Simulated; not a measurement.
# CdSiP2: one candidate structure, part 2 of 2

Aim: relax CdSiP2 from this start, structure listed in a database for this formula (I-42d, No. 122), and see where it ends.

DFT PBE, scalar-relativistic, plane waves, PAW. The steps go on from the part before.

## (3) Full relaxation

The input, input.yaml:

```yaml
crystal:
  lattice:
    - [-2.8436137418, 2.8436137418, 5.2485579018]
    - [2.8436137418, -2.8436137418, 5.2485579018]
    - [2.8436137418, 2.8436137418, -5.2485579018]
  atoms:
    - { symbol: Cd, position: [0.75, 0.25, 0.5] }
    - { symbol: Cd, position: [0.0, 0.0, 0.0] }
    - { symbol: Si, position: [0.5, 0.5, 0.0] }
    - { symbol: Si, position: [0.25, 0.75, 0.5] }
    - { symbol: P, position: [0.875, 0.8281283, 0.4531283] }
    - { symbol: P, position: [0.1718717, 0.625, 0.0468717] }
    - { symbol: P, position: [0.375, 0.4218717, 0.5468717] }
    - { symbol: P, position: [0.5781283, 0.125, 0.9531283] }
basis:
  ecutwfc: 420
kpoints:
  mp_grid: { grid: [8, 8, 8] }
hamiltonian:
  xc: pbe
scf:
  occupations: { method: gaussian, width: 0.02 }
output:
  forces: true
  stress: true
  eigenvalues: true
relax:
  adjacent_minimum: "off"
  f_tol: 0.01
  max_steps: 80
  cell: { stress_tol: 0.05 }
```

Launch:

```bash
> dft run input.yaml --threads 1 --pin off --max-ram 2560MiB --backend cpu --events-out ev --progress --plain --runs-dir out
```

Output:

```text
Warning: RAYON_NUM_THREADS=1 ignored (pool sized by the plan → 1); use --threads N
Engine: dft, x86_64-unknown-linux-gnu
Pseudopotentials: kind: paw
Pseudopotential: Cd, paw, valence charge 20, recommended cutoff 420 eV (normal), Cd.paw
Pseudopotential: Si, paw, valence charge 4, recommended cutoff 420 eV (normal), Si.paw
Pseudopotential: P, paw, valence charge 5, recommended cutoff 420 eV (normal), P.paw
Functional definition: PBE
  parameter kappa = 0.804
  parameter beta = 0.06672455060314922
  exchange = pbe_x(kappa = kappa, mu = beta*pi^2/3)
  correlation = pbe_c(beta = beta)
Crystal: 8 atoms, lattice volume = 169.762 Å³
Basis set: ecut = 420 eV, 3297 PW (Γ), exchange–correlation on 90×90×90 points (8 copies of the dense FFT grid, shifted against one another)
Bands: 42, of which v1, the nominal top of the filled ones, is band 34 counted from 1 (33 counted from 0)
Symmetry: 8 space group operations
Space group: I-42d (ITA 122), of the structure as read, at distance tolerance 5.5e-5 Å
k-points: 59 of 512 (time reversal used)
Non-local potential: Cd, projectors of the file, l = 0: 3, l = 1: 2, l = 2: 2, l = 3: 1
Non-local potential: Si, projectors of the file, l = 0: 2, l = 1: 2, l = 2: 2
Non-local potential: P, projectors of the file, l = 0: 2, l = 1: 2, l = 2: 2
PAW form: soft (Blöchl's): semilocal exchange-correlation on the pseudo side does not see the compensation charge
PAW one-centre angular grid: Cd, 590 points (default); XC on 64 Gauss nodes
PAW one-centre angular grid: Si, 110 points (default); XC on 64 Gauss nodes
PAW one-centre angular grid: P, 110 points (default); XC on 64 Gauss nodes
Initial density: superposition of atomic densities (neutral atoms: chi_scale 0, normalization atom), corrected by the library's trained network
Initial wavefunctions: pseudopotential atomic-orbital guess
Functional: x = pbe(κ = 0.804, μ = 0.2195149727645171), c = pbe(β = 0.06672455060314922)
SCF iter   1: F=—  HF=-20805.029528 eV  |F-HF|=—  |Δ(HF+E_count)|=         —  Δρ=1.12e-3  dr2=2.36e-3  ethr=1.77e-3  ⟨swp⟩=9.5  Hψ=12388  notcnv=0  defer=2
preconditioner: auto → Resta (q_TF=auto, 2.342 Å⁻¹)  ε∞=5.5  [insulator: Δε(μ)=1.380 eV  Ē_g=9.649 eV  σ=0.020 eV  W_gap=1.00  n_scr=34 (ndim 8)  ℏωp=20.6 eV  f_vac=0.000  D(μ)=0.00/eV (n_scr^D=0)  ε∞_Penn≈5.5]
SCF iter   2: F=—  HF=-20805.027657 eV  |F-HF|=—  |Δ(HF+E_count)|=   1.87e-3  Δρ=6.27e-4  dr2=5.59e-4  ethr=3.47e-6  ⟨swp⟩=3.6  Hψ=5856  notcnv=0  defer=142
SCF iter   3: F=—  HF=-20805.027723 eV  |F-HF|=—  |Δ(HF+E_count)|=   6.64e-5  Δρ=1.84e-4  dr2=6.82e-5  ethr=8.22e-7  ⟨swp⟩=2.0  Hψ=3478  notcnv=0  defer=142
SCF iter   4: F=—  HF=-20805.027794 eV  |F-HF|=—  |Δ(HF+E_count)|=   7.03e-5  Δρ=6.09e-5  dr2=9.85e-6  ethr=1.00e-7  ⟨swp⟩=2.6  Hψ=3987  notcnv=0  defer=142
SCF iter   5: F=—  HF=-20805.027795 eV  |F-HF|=—  |Δ(HF+E_count)|=   1.43e-6  Δρ=3.07e-5  dr2=1.45e-6  ethr=1.45e-8  ⟨swp⟩=2.0  Hψ=3680  notcnv=0  defer=142
SCF iter   6: F=-20805.027795 eV  HF=-20805.027795 eV  |F-HF|=8.33e-8  |Δ(HF+E_count)|=   1.29e-7  Δρ=6.07e-6  dr2=6.48e-8  ethr=1.47e-10  ⟨swp⟩=10.8  Hψ=13421  notcnv=0
SCF 1 converged in 6 iterations: F = -20805.027795 eV  dr2 = 6.48e-8
relax step   1: F+E_penalty+E_count = -20805.02779534 eV  Δ(F+E_penalty+E_count) = +0.000e0 eV  max|allowed force component| = 1.151e-1 eV/Å  Δτ_max = 0.0000 Å  P = +1.696 GPa  Ω = 169.762 Å³  (6 SCF iters, dr2 threshold 1.00e-7 eV, accepted)
Crystal: 8 atoms, lattice volume = 172.728 Å³
Basis set: ecut = 420 eV, 3385 PW (Γ), exchange–correlation on 90×90×90 points (8 copies of the dense FFT grid, shifted against one another)
Initial density: handed on by an earlier stage of this run
Initial wavefunctions: those handed on with the density
iter 1 solved again at ethr=4.52e-6 eV; its pass at ethr=3.10e-3 eV (dr2=3.08e-3 eV) is discarded
SCF iter   1: F=—  HF=-20805.046282 eV  |F-HF|=—  |Δ(HF+E_count)|=         —  Δρ=1.05e-3  dr2=3.22e-3  ethr=4.52e-6  ⟨swp⟩=2.7  Hψ=12391  notcnv=0
preconditioner: auto → Resta (q_TF=auto, 2.336 Å⁻¹)  ε∞=5.5  [insulator: Δε(μ)=1.416 eV  Ē_g=9.587 eV  σ=0.020 eV  W_gap=1.00  n_scr=34 (ndim 8)  ℏωp=20.4 eV  f_vac=0.001  D(μ)=0.00/eV (n_scr^D=0)  ε∞_Penn≈5.5]
SCF iter   2: F=—  HF=-20805.045479 eV  |F-HF|=—  |Δ(HF+E_count)|=   8.02e-4  Δρ=5.30e-4  dr2=7.80e-4  ethr=4.52e-6  ⟨swp⟩=2.9  Hψ=3860  notcnv=0
SCF iter   3: F=—  HF=-20805.045362 eV  |F-HF|=—  |Δ(HF+E_count)|=   1.17e-4  Δρ=1.58e-4  dr2=5.11e-5  ethr=1.15e-6  ⟨swp⟩=2.0  Hψ=3249  notcnv=0
SCF iter   4: F=—  HF=-20805.045371 eV  |F-HF|=—  |Δ(HF+E_count)|=   8.67e-6  Δρ=5.25e-5  dr2=7.79e-6  ethr=7.51e-8  ⟨swp⟩=2.0  Hψ=4002  notcnv=0
SCF iter   5: F=-20805.045377 eV  HF=-20805.045377 eV  |F-HF|=4.66e-7  |Δ(HF+E_count)|=   5.96e-6  Δρ=1.41e-5  dr2=3.05e-7  ethr=1.18e-9  ⟨swp⟩=5.6  Hψ=11899  notcnv=0
SCF 2 converged in 5 iterations: F = -20805.045377 eV  dr2 = 3.05e-7
relax step   2: F+E_penalty+E_count = -20805.04537742 eV  Δ(F+E_penalty+E_count) = -1.758e-2 eV  max|allowed force component| = 9.004e-2 eV/Å  Δτ_max = 0.0004 Å  P = +0.313 GPa  Ω = 172.728 Å³  energy of the carried Pulay correction = -6.133e-4 eV  (5 SCF iters, dr2 threshold 8.00e-7 eV, accepted)
Crystal: 8 atoms, lattice volume = 173.310 Å³
Basis set: ecut = 420 eV, 3401 PW (Γ), exchange–correlation on 90×90×90 points (8 copies of the dense FFT grid, shifted against one another)
iter 1 solved again at ethr=7.77e-7 eV; its pass at ethr=3.10e-3 eV (dr2=5.28e-4 eV) is discarded
SCF iter   1: F=—  HF=-20805.047275 eV  |F-HF|=—  |Δ(HF+E_count)|=         —  Δρ=4.52e-4  dr2=5.61e-4  ethr=7.77e-7  ⟨swp⟩=3.1  Hψ=12776  notcnv=0
preconditioner: auto → Resta (q_TF=auto, 2.334 Å⁻¹)  ε∞=5.5  [insulator: Δε(μ)=1.411 eV  Ē_g=9.566 eV  σ=0.020 eV  W_gap=1.00  n_scr=34 (ndim 8)  ℏωp=20.3 eV  f_vac=0.000  D(μ)=0.00/eV (n_scr^D=0)  ε∞_Penn≈5.5]
SCF iter   2: F=—  HF=-20805.047176 eV  |F-HF|=—  |Δ(HF+E_count)|=   9.85e-5  Δρ=2.44e-4  dr2=1.36e-4  ethr=7.77e-7  ⟨swp⟩=2.0  Hψ=2723  notcnv=0
SCF iter   3: F=—  HF=-20805.047199 eV  |F-HF|=—  |Δ(HF+E_count)|=   2.25e-5  Δρ=3.64e-5  dr2=1.87e-6  ethr=2.00e-7  ⟨swp⟩=2.0  Hψ=3107  notcnv=0
SCF iter   4: F=-20805.047200 eV  HF=-20805.047200 eV  |F-HF|=1.04e-7  |Δ(HF+E_count)|=   7.51e-7  Δρ=1.68e-5  dr2=4.70e-7  ethr=7.45e-10  ⟨swp⟩=8.4  Hψ=11873  notcnv=0
SCF 3 converged in 4 iterations: F = -20805.047200 eV  dr2 = 4.70e-7
relax step   3: F+E_penalty+E_count = -20805.04719958 eV  Δ(F+E_penalty+E_count) = -1.822e-3 eV  max|allowed force component| = 6.457e-3 eV/Å  Δτ_max = 0.0070 Å  P = +0.011 GPa  Ω = 173.310 Å³  energy of the carried Pulay correction = -7.324e-4 eV  (4 SCF iters, dr2 threshold 5.07e-7 eV, accepted)
Crystal: 8 atoms, lattice volume = 173.346 Å³
iter 1 solved again at ethr=1.97e-8 eV; its pass at ethr=3.10e-3 eV (dr2=1.34e-5 eV) is discarded
SCF iter   1: F=—  HF=-20805.047174 eV  |F-HF|=—  |Δ(HF+E_count)|=         —  Δρ=7.36e-5  dr2=1.15e-5  ethr=1.97e-8  ⟨swp⟩=3.0  Hψ=12515  notcnv=0
preconditioner: auto → Resta (q_TF=auto, 2.334 Å⁻¹)  ε∞=5.5  [insulator: Δε(μ)=1.418 eV  Ē_g=9.562 eV  σ=0.020 eV  W_gap=1.00  n_scr=34 (ndim 8)  ℏωp=20.3 eV  f_vac=0.000  D(μ)=0.00/eV (n_scr^D=0)  ε∞_Penn≈5.5]
SCF iter   2: F=—  HF=-20805.047168 eV  |F-HF|=—  |Δ(HF+E_count)|=   5.69e-6  Δρ=4.07e-5  dr2=3.41e-6  ethr=1.69e-8  ⟨swp⟩=1.7  Hψ=3306  notcnv=0
SCF iter   3: F=—  HF=-20805.047239 eV  |F-HF|=—  |Δ(HF+E_count)|=   7.03e-5  Δρ=8.66e-6  dr2=1.27e-7  ethr=5.01e-9  ⟨swp⟩=2.0  Hψ=3089  notcnv=0
SCF iter   4: F=—  HF=-20805.047239 eV  |F-HF|=—  |Δ(HF+E_count)|=   3.63e-8  Δρ=3.40e-6  dr2=1.65e-8  ethr=1.87e-10  ⟨swp⟩=2.0  Hψ=4390  notcnv=0
SCF iter   5: F=-20805.047239 eV  HF=-20805.047239 eV  |F-HF|=1.14e-9  |Δ(HF+E_count)|=   1.16e-8  Δρ=7.02e-7  dr2=8.31e-10  ethr=1.11e-11  ⟨swp⟩=6.2  Hψ=10084  notcnv=0
SCF 4 converged in 5 iterations: F = -20805.047239 eV  dr2 = 8.31e-10
relax step   4: F+E_penalty+E_count = -20805.04723880 eV  Δ(F+E_penalty+E_count) = -3.922e-5 eV  max|allowed force component| = 1.022e-3 eV/Å  Δτ_max = 0.0006 Å  P = -0.005 GPa  Ω = 173.346 Å³  energy of the carried Pulay correction = -7.397e-4 eV  (5 SCF iters, dr2 threshold 7.57e-9 eV, accepted)
Initial wavefunctions: pseudopotential atomic-orbital guess (no wavefunctions were taken with the density)
iter 1 solved again at ethr=2.73e-7 eV; its pass at ethr=3.10e-3 eV (dr2=1.86e-4 eV) is discarded
SCF iter   1: F=—  HF=-20805.047945 eV  |F-HF|=—  |Δ(HF+E_count)|=         —  Δρ=3.43e-5  dr2=3.32e-7  ethr=2.73e-7  ⟨swp⟩=3.9  Hψ=19270  notcnv=0
preconditioner: auto → Resta (q_TF=auto, 2.334 Å⁻¹)  ε∞=5.5  [insulator: Δε(μ)=1.419 eV  Ē_g=9.561 eV  σ=0.020 eV  W_gap=1.00  n_scr=34 (ndim 8)  ℏωp=20.3 eV  f_vac=0.000  D(μ)=0.00/eV (n_scr^D=0)  ε∞_Penn≈5.5]
SCF iter   2: F=—  HF=-20805.048001 eV  |F-HF|=—  |Δ(HF+E_count)|=   5.56e-5  Δρ=1.62e-5  dr2=8.76e-8  ethr=4.88e-10  ⟨swp⟩=3.1  Hψ=4988  notcnv=0
SCF iter   3: F=—  HF=-20805.048001 eV  |F-HF|=—  |Δ(HF+E_count)|=   2.81e-7  Δρ=4.42e-6  dr2=5.42e-9  ethr=1.29e-10  ⟨swp⟩=2.2  Hψ=3748  notcnv=0
SCF iter   4: F=—  HF=-20805.048001 eV  |F-HF|=—  |Δ(HF+E_count)|=   1.82e-8  Δρ=3.49e-7  dr2=9.83e-11  ethr=7.97e-12  ⟨swp⟩=2.0  Hψ=4338  notcnv=0
SCF iter   5: F=-20805.048001 eV  HF=-20805.048001 eV  |F-HF|=0.00e0  |Δ(HF+E_count)|=  1.02e-10  Δρ=4.66e-8  dr2=2.81e-12  ethr=1.00e-12  ⟨swp⟩=6.3  Hψ=10108  notcnv=0
SCF 5 converged in 5 iterations: F = -20805.048001 eV  dr2 = 2.81e-12
relax step   5: F+E_penalty+E_count = -20805.04800126 eV  Δ(F+E_penalty+E_count) = -7.625e-4 eV  max|allowed force component| = 9.945e-4 eV/Å  Δτ_max = 0.0000 Å  P = -0.001 GPa  Ω = 173.346 Å³  stress off target by 8.30e-3 GPa  SCF on the basis re-selected at this cell (its energy is not comparable with the rows above)  (5 SCF iters)
basis re-selected at this cell: Δ(F+E_penalty+E_count) = -7.625e-4 eV, ΔP = +0.003 GPa vs the last step (what re-selecting the basis moved, of the pressure what is left beyond the Pulay correction that the steps carried, after the strain that the cell walked since its last selection, with what the two solves' SCF thresholds leave and, on support functions, any second-order correction that the steps lacked; it is no measure of the basis error at this ecutwfc). This SCF's stress stands 8.30e-3 GPa from its target on what of the cell is left free (relax.cell.stress_tol is 5.00e-2 GPa) and its largest allowed force component is 9.95e-4 eV/Å (relax.f_tol is 1.00e-2 eV/Å): within both
SCF converged after 5 iterations
Free energy (F): -20805.048001 eV
Harris-Foulkes:  -20805.048001 eV  (|F-HF|=0.00e0)
Internal energy: -20805.048001 eV  (E = F + TS)
E sigma→0 (E₀):  -20805.048001 eV
Fermi energy:    7.997690 eV
--- Per-component energies (eV) ---
  E_band       = -986.688732
  E_kinetic    = 1370.898664
  E_local      = -8977.912950  (includes V_loc(G=0)·N_el)
  E_nonlocal   = 250.914610
  E_hartree    = 4130.810929
  E_xc         = -710.499222
  E_vxc        = -780.713462  (∫ρ·V_xc dr)
  E_paw        = -11467.076395  (= ΣΔE_a)
  E_vpaw       = -1111.497624  (= ΣTr[D̂ρ^β])
  E_aug_tail   = 0.000052  (compensation charges beyond the density's cutoff)
  E_ewald      = -5402.183689
  E_smearing   = -0.000000  (= −TS)
  E_closure    = 0.000000  (closes the sum)
  Σ components = -20805.048001   (vs F -20805.048001, Δ=0.00e0)
--- Forces (eV/Å), atoms counted from 1 ---
  atom   1  Cd     0.00000000    -0.00000000     0.00000000
  atom   2  Cd     0.00000000     0.00000000     0.00000000
  atom   3  Si     0.00000000    -0.00000000     0.00000000
  atom   4  Si     0.00000000     0.00000000     0.00000000
  atom   5  P      0.00099452    -0.00000000    -0.00000000
  atom   6  P      0.00000000    -0.00099452     0.00000000
  atom   7  P     -0.00099452     0.00000000    -0.00000000
  atom   8  P     -0.00000000     0.00099452    -0.00000000
  max |Σ_I F_I| component: 5.38e-17 eV/Å
--- Stress (GPa, compression-positive) ---
       -0.006308       0.000000       0.000000
        0.000000      -0.006308      -0.000000
        0.000000       0.000000       0.008303
  P = ⅓ Tr σ = -0.0014 GPa (-0.014 kbar)
--- Band table (eV; the first three rows and the last of 59) ---
  k-point 0: bands = ["-94.6446", "-94.6446", "-55.7287", "-55.7281", "-55.6909", "-55.6909", "-55.6905", "-55.6905", "-5.2456", "-2.8101", "-2.7952", "-2.7952", "-1.3453", "-0.7846", "-0.7272", "-0.7272", "-0.6632", "-0.5598", "-0.5193", "-0.5117", "-0.2726", "-0.2700", "-0.2700", "1.6480", "3.0580", "3.0580", "3.4539", "3.6219", "4.3679", "5.4178", "5.4178", "7.0331", "7.0331", "7.2884", "8.7070", "9.0640", "9.2975", "10.5808", "10.5808", "10.9603", "11.6706", "12.2775"]
  k-point 1: bands = ["-94.6446", "-94.6446", "-55.7286", "-55.7281", "-55.6908", "-55.6908", "-55.6906", "-55.6905", "-5.1626", "-2.9859", "-2.8400", "-2.8186", "-1.2163", "-0.8041", "-0.7418", "-0.7284", "-0.6522", "-0.5867", "-0.5645", "-0.5205", "-0.3170", "-0.2517", "-0.1395", "1.5925", "3.0196", "3.2564", "3.6482", "3.6557", "4.2884", "5.3869", "5.5615", "6.2501", "6.9812", "6.9866", "8.9862", "9.6317", "9.9309", "10.5962", "10.6490", "11.2791", "11.4037", "11.9965"]
  k-point 2: bands = ["-94.6446", "-94.6446", "-55.7286", "-55.7281", "-55.6908", "-55.6908", "-55.6906", "-55.6906", "-4.9301", "-3.3872", "-2.9328", "-2.8479", "-0.9541", "-0.8576", "-0.7505", "-0.7285", "-0.6429", "-0.6214", "-0.5717", "-0.5437", "-0.3868", "-0.2709", "0.0798", "1.3577", "3.0787", "3.0976", "3.7960", "4.1319", "4.7781", "4.9255", "5.7054", "6.0578", "6.4078", "6.8708", "9.3671", "9.8999", "10.3026", "10.9121", "11.2336", "11.3214", "12.0090", "12.0226"]
  k-point 58: bands = ["-94.6446", "-94.6446", "-55.7284", "-55.7284", "-55.6909", "-55.6909", "-55.6905", "-55.6905", "-4.3793", "-4.3793", "-2.8042", "-2.8042", "-0.9043", "-0.9043", "-0.6407", "-0.6407", "-0.6300", "-0.6300", "-0.5298", "-0.5298", "-0.4824", "-0.4824", "0.8684", "0.8684", "3.7067", "3.7067", "3.7322", "3.7322", "5.4491", "5.4491", "5.4696", "5.4696", "6.5795", "6.5795", "9.2638", "9.2638", "9.3157", "9.3157", "10.3447", "10.3447", "11.0378", "11.0378"]
--- Relaxed structure (4 steps of the walk, 4 accepted, 1 SCFs on fresh bases) ---
  F+E_penalty+E_count = -20805.04800126 eV   max|allowed force component| = 9.945e-4 eV/Å   (the final SCF, on the basis selected at the relaxed cell)
  cell:  # Å, volume = 173.3461 Å³
    - [-2.8622470342459763, 2.8622470342459763, 5.289807580373976]
    - [2.8622470342459763, -2.8622470342459763, 5.289807580373976]
    - [2.8622470342459763, 2.8622470342459763, -5.289807580373976]
  atoms:
    - { symbol: Cd, position: [0.75, 0.2500000000000001, 0.5] }
    - { symbol: Cd, position: [-1.9063808782257763e-20, -3.2848600833672123e-35, -1.9063808782257784e-20] }
    - { symbol: Si, position: [0.5000000000000001, 0.5000000000000001, -1.9063808782256514e-20] }
    - { symbol: Si, position: [0.2500000000000001, 0.75, 0.5] }
    - { symbol: P, position: [0.8750000000000002, 0.8293962012146974, 0.45439620121469726] }
    - { symbol: P, position: [0.17060379878530285, 0.6250000000000001, 0.04560379878530285] }
    - { symbol: P, position: [0.37500000000000017, 0.42060379878530296, 0.5456037987853029] }
    - { symbol: P, position: [0.5793962012146973, 0.12500000000000008, 0.9543962012146974] }
```

Run time: 2.9 min. Hardware: 1 thread of AMD EPYC 7R32 (Zen 2), shared host; peak memory 0.67 GiB.

The steps of the relaxation:

| step | energy from step 1 (eV/cell) | largest force component (eV/Å) | pressure (GPa) | volume (Å³) |
| --- | --- | --- | --- | --- |
| 1 | 0.0000 | 0.1151 | 1.70 | 169.76 |
| 2 | -0.0176 | 0.0900 | 0.31 | 172.73 |
| 3 | -0.0194 | 0.0065 | 0.01 | 173.31 |
| 4 | -0.0194 | 0.0010 | 0.00 | 173.35 |
| 5 | -0.0202 | 0.0010 | 0.00 | 173.35 |

Step 1 is the start. Step 5 repeats the geometry before it on a plane-wave basis chosen anew for that cell, so its energy need not be comparable with the rows above.

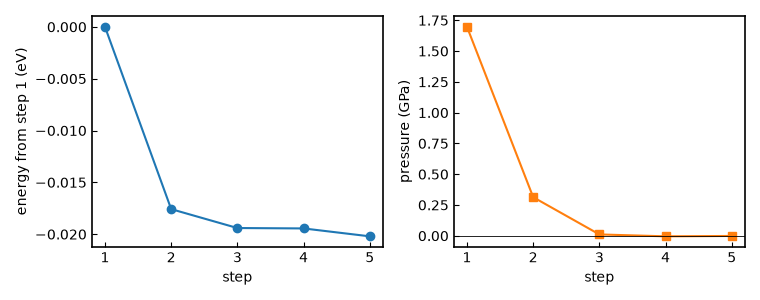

Energy and pressure along the relaxation.

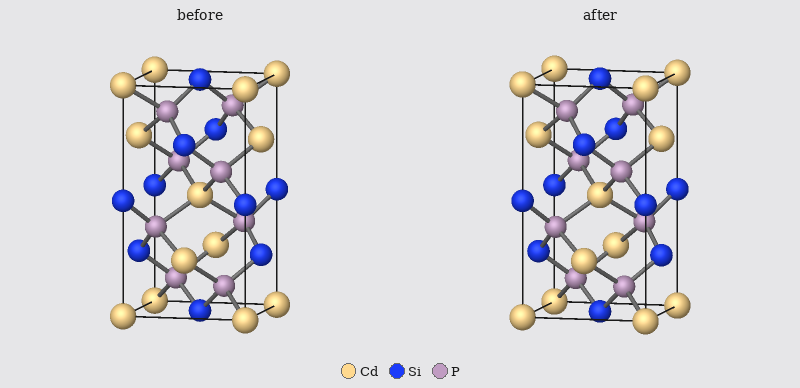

The structure before (left) and after (right) the relaxation, drawn at the same scale. The change is too small to see at this scale.

Lengths and angles in the start's conventional setting:

|  | before | after | change |
| --- | --- | --- | --- |
| a (Å) | 5.687 | 5.724 | +0.7 % |
| b (Å) | 5.687 | 5.724 | +0.7 % |
| c (Å) | 10.497 | 10.580 | +0.8 % |
| volume (Å³/atom) | 21.22 | 21.67 | +2.1 % |
| shortest distance (Å) | 2.253 | 2.273 | +0.9 % |
| space group (0.01 Å) | I-42d | I-42d | same |

The run keeps the 8 symmetry operations of the start, so it could not have lowered the symmetry.

## (4) Changing settings: symmetry.detect false

The input, input.yaml:

```yaml
crystal:
  lattice:
    - [-2.8622470342, 2.8622470342, 5.2898075804]
    - [2.8622470342, -2.8622470342, 5.2898075804]
    - [2.8622470342, 2.8622470342, -5.2898075804]
  atoms:
    - { symbol: Cd, position: [0.75, 0.25, 0.5] }
    - { symbol: Cd, position: [0.0, 0.0, 0.0] }
    - { symbol: Si, position: [0.5, 0.5, 0.0] }
    - { symbol: Si, position: [0.25, 0.75, 0.5] }
    - { symbol: P, position: [0.875, 0.8293962012, 0.4543962012] }
    - { symbol: P, position: [0.1706037988, 0.625, 0.0456037988] }
    - { symbol: P, position: [0.375, 0.4206037988, 0.5456037988] }
    - { symbol: P, position: [0.5793962012, 0.125, 0.9543962012] }
  symmetry: { detect: false }
basis:
  ecutwfc: 420
kpoints:
  mp_grid: { grid: [8, 8, 8] }
hamiltonian:
  xc: pbe
scf:
  occupations: { method: gaussian, width: 0.02 }
output:
  forces: true
  eigenvalues: true
  stress: true
```

Launch:

```bash
> dft run input.yaml --threads 1 --pin off --max-ram 2560MiB --backend cpu --events-out ev --progress --plain --runs-dir out
```

Output, cut to the lines that bear on the results:

```text
Warning: RAYON_NUM_THREADS=1 ignored (pool sized by the plan → 1); use --threads N
[...]
Pseudopotentials: kind: paw
Pseudopotential: Cd, paw, valence charge 20, recommended cutoff 420 eV (normal), Cd.paw
Pseudopotential: Si, paw, valence charge 4, recommended cutoff 420 eV (normal), Si.paw
Pseudopotential: P, paw, valence charge 5, recommended cutoff 420 eV (normal), P.paw
Functional definition: PBE
[...]
Crystal: 8 atoms, lattice volume = 173.346 Å³
Basis set: ecut = 420 eV, 3401 PW (Γ), exchange–correlation on 90×90×90 points (8 copies of the dense FFT grid, shifted against one another)
Bands: 42, of which v1, the nominal top of the filled ones, is band 34 counted from 1 (33 counted from 0)
Symmetry: 1 space group operations
k-points: 260 of 512 (time reversal used)
[...]
SCF iter   6: F=-20805.048001 eV  HF=-20805.048001 eV  |F-HF|=7.95e-8  |Δ(HF+E_count)|=   1.77e-7  Δρ=6.01e-6  dr2=6.64e-8  ethr=1.47e-10  ⟨swp⟩=8.8  Hψ=55807  notcnv=0
[...]
SCF converged after 6 iterations
Free energy (F): -20805.048001 eV
[...]
E sigma→0 (E₀):  -20805.048001 eV
Fermi energy:    7.997770 eV
[...]
--- Forces (eV/Å), atoms counted from 1 ---
  atom   1  Cd    -0.00000004     0.00000006     0.00000016
  atom   2  Cd    -0.00000005    -0.00000012     0.00000015
  atom   3  Si     0.00000038    -0.00000032     0.00000009
  atom   4  Si     0.00000004    -0.00000002    -0.00000007
  atom   5  P      0.00102244     0.00000010     0.00000014
  atom   6  P     -0.00000013    -0.00102223     0.00000010
  atom   7  P     -0.00102250     0.00000005     0.00000000
  atom   8  P     -0.00000034     0.00102297    -0.00000023
[...]
--- Stress (GPa, compression-positive) ---
       -0.006509      -0.000000       0.000001
       -0.000000      -0.006510      -0.000000
        0.000001      -0.000000       0.008175
  P = ⅓ Tr σ = -0.0016 GPa (-0.016 kbar)
--- Band table (eV; the first three rows and the last of 260) ---
[...]
```

It took 2.2 min on 1 thread of AMD EPYC 7R32 (Zen 2), shared host; peak memory 1.4 GiB.

```tsv
run	ending	energy change	pressure (GPa)	gap (eV)	force (eV/Å)	cycles	time
step 3	converged	0	0.0	1.42	0.00	-	2.9 min
variant	converged	0.0 meV/atom	0.0	1.42	0.00	6	2.2 min
```

The changed use of symmetry doesn't alter the result here (within 0.5 meV/atom).

## (5) Results

What follows sums up all 2 parts. Changes of volume or cell count from the first structure of part 1.

Formation energies count from the elements, computed with the same settings in runs not shown here.

| quantity | value |
| --- | --- |
| cell (conventional) | a = 5.724 Å, b = 5.724 Å, c = 10.580 Å, α = 90.00°, β = 90.00°, γ = 90.00° |
| space group | I-42d (No. 122) |
| volume | 21.67 Å³/atom |
| gap on the mesh | 1.42 eV |
| formation energy from the elements | -0.229 eV/atom |

What this shows: The space group stayed I-42d, and from the first guess the volume went from 21.22 to 21.67 Å³/atom. With -0.23 eV/atom it lies under the elements, which doesn't yet make it stable against other compounds of them.
